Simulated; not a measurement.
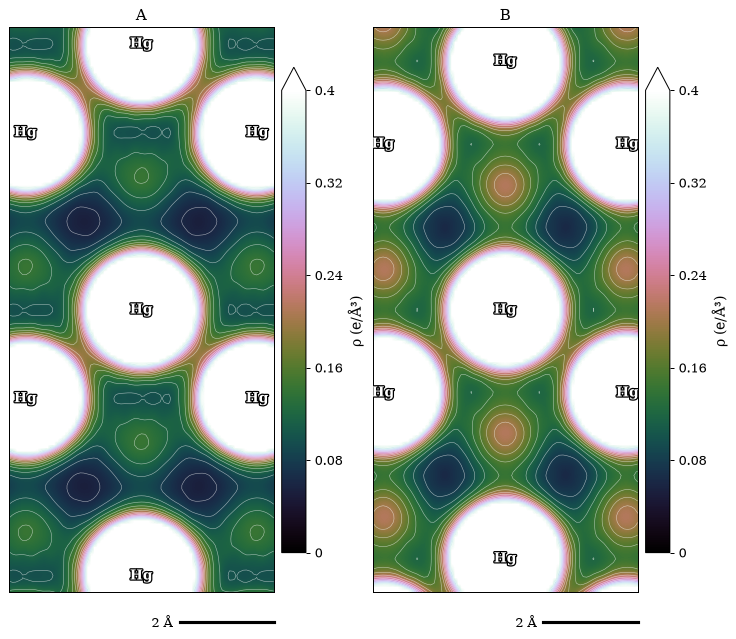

Hg. The valence pseudo-density of two cells that differ in size and shape, on the (110) plane of each (indices in the axes of the calculation cell), at one length scale and on one colour scale; one has 20.9 and the other 22.6 Å³ an atom.

The calculation used DFT PBEsol+D3(BJ), scalar-relativistic, plane waves, PAW.

The density is the valence pseudo-density of a PAW calculation; it isn't the true density close to the nuclei.

The larger cell:

```xyz
2
Lattice="3.2603 0.0000 0.0000 -1.6301 2.8235 0.0000 0.0000 0.0000 4.9207" Properties=species:S:1:pos:R:3 pbc="T T T"
Hg    1.6301    0.9411    3.6905
Hg    0.0000    1.8823    1.2302
```

The smaller cell: a = 3.050 Å, b = 3.050 Å, c = 5.191 Å, α = 90.00°, β = 90.00°, γ = 120.00°.

Which is the denser cell? Describe the effect of the change.

Panel B is the smaller cell, by 8 % in volume. From the larger cell to the smaller, one Hg–Hg contact goes from 3.10 to 3.14 Å, and the density at its midpoint from 0.19 to 0.18 e/Å³; the pressure goes from −1.5 to 2.4 GPa.

Time and hardware: of two timed runs behind this (PBEsol+D3(BJ) single point; inputs of 2 atoms), the shorter needed 3.3 s of wall time and the longer 4.6 s, on one thread of AMD EPYC 9R45 (Zen 5). The hosts were shared with other jobs. The program was a development build.
